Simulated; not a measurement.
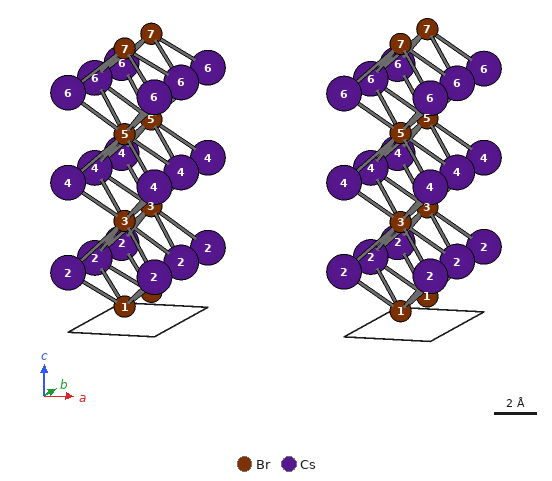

Two geometries of a slab of composition Cs₃Br₄ (cut from the Pm-3m phase), drawn at one scale. One is the start of a relaxation, the other its converged end. A ball-and-stick model of the 1 × 2 repeat of the cell, outlined in the plane, without the vacuum, seen slightly off an axis.

Computed with DFT r2SCAN, scalar-relativistic, plane waves, PAW. (plane-wave cutoff 500 eV; k-point mesh 6 × 6 × 1; occupations gaussian; smearing width 0.05 eV; no spin polarisation; dipole correction; atoms relaxed in a fixed cell; force threshold 0.02 eV/Å; at most 60 steps)

Which of the two is the end point?

Answer. The left one is the relaxed one. Case: (1 0 0) slab, atoms relaxed. The slab is the (1 0 0) face of CsBr. The energy falls by 40.6 meV per cell of the calculation in 3 accepted moves (4 points after the start). The largest force component goes from 0.17 to 0.015 eV/Å. 1 step only repeated the SCF at the same geometry. The largest moves relative to the structure's centre, 0.22 Å, are those of Br1 and Br7. Br1 goes along the normal (+c). Largest moves by element: Br 0.22 Å, Cs 0.05 Å. The lattice vectors keep their values. Near-neighbour distances that change, for instance: Br1–Cs2 3.743 → 3.595 Å, Br5–Cs6 3.743 → 3.803 Å, Br3–Cs4 3.743 → 3.711 Å. Bond angles that change, for instance: Cs2–Br1–Cs2 109.5° → 116.5°, Cs2–Br1–Cs2 70.5° → 73.9°.

Limits of the set-up: the cell has an odd number of electrons but was run without spin polarisation.

The r2SCAN relaxation behind this (7 atoms in its input) took 4.5 min of wall time on one thread (processor not recorded). The program was a development build.
